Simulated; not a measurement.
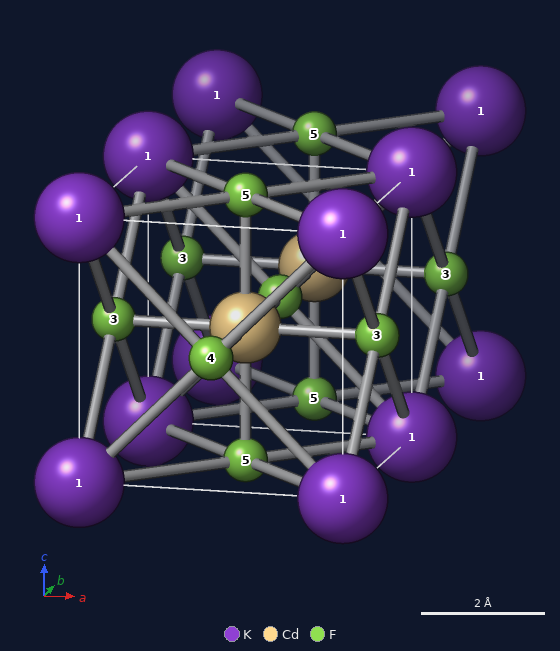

This is a crystal of KCdF$_{3}$ (set up in Pm-3m). The picture is a ball-and-stick view of the cell of the calculation, repeated 1 × 2 × 1 with one cell outlined, seen slightly off an axis.

Level of theory: DFT PBE, scalar-relativistic, plane waves, PAW. Set-up: plane-wave cutoff 420 eV; k-point mesh 6 × 6 × 6; occupations gaussian; smearing width 0.02 eV; no spin polarisation.

The variant: Strain along c alone, +6.0 %, is applied. Symmetry leaves the atoms no freedom, so this is a single point.

Input file:
```yaml
crystal:
  lattice:
    - [4.4591227454, 0.0, 0.0]
    - [0.0, 4.4591227454, 0.0]
    - [0.0, 0.0, 4.7266701101]
  atoms:
    - { symbol: K, position: [0.0, 0.0, 0.0] }
    - { symbol: Cd, position: [0.5, 0.5, 0.5] }
    - { symbol: F, position: [0.0, 0.5, 0.5] }
    - { symbol: F, position: [0.5, 0.0, 0.5] }
    - { symbol: F, position: [0.5, 0.5, 0.0] }
basis:
  ecutwfc: 420
kpoints:
  mp_grid: { grid: [6, 6, 6] }
hamiltonian:
  xc: pbe
scf:
  occupations: { method: gaussian, width: 0.02 }
output:
  forces: true
  stress: true
  eigenvalues: true
```

Launched with:
```bash
dft run input.yaml --threads 1 --pin off --max-ram 2560MiB --backend cpu --events-out ev --progress --plain --runs-dir out
```

**What is the effect?**

Near-neighbour distances before and after: Cd–F 2.230 → 2.230 to 2.363 Å, F–K 3.153 → 3.153 to 3.249 Å. The space group (tolerance 0.01 Å) goes from Pm-3m (No. 221) to P4/mmm (No. 123). Energy change: +16.3 meV per atom. The pressure goes from 0.0 to −2.5 GPa. The principal stresses (compression positive) are −4.4 GPa along c and −1.5 GPa across it. All forces vanish by symmetry.

Drawn alike, the variant:

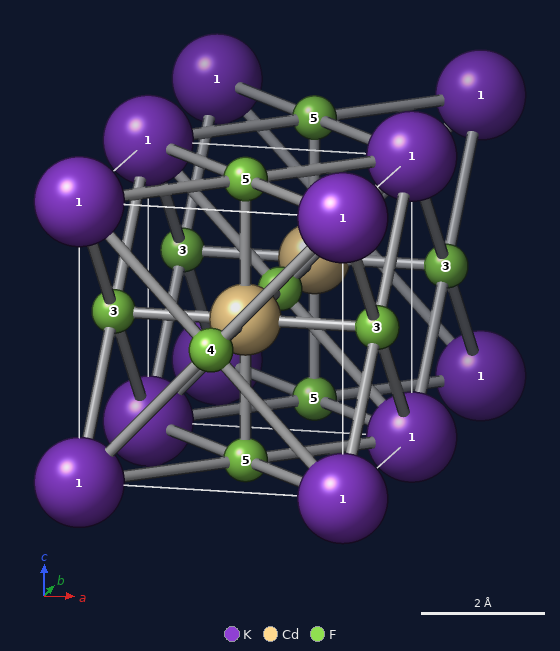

Of two of the runs behind this (PBE single point; inputs of 5 atoms), the shorter took 4.7 s of wall time and the longer 6.2 s, on one thread of Intel Xeon Platinum 8259CL (Skylake/Cascade Lake). The hosts were shared with other jobs. The program was a development build.
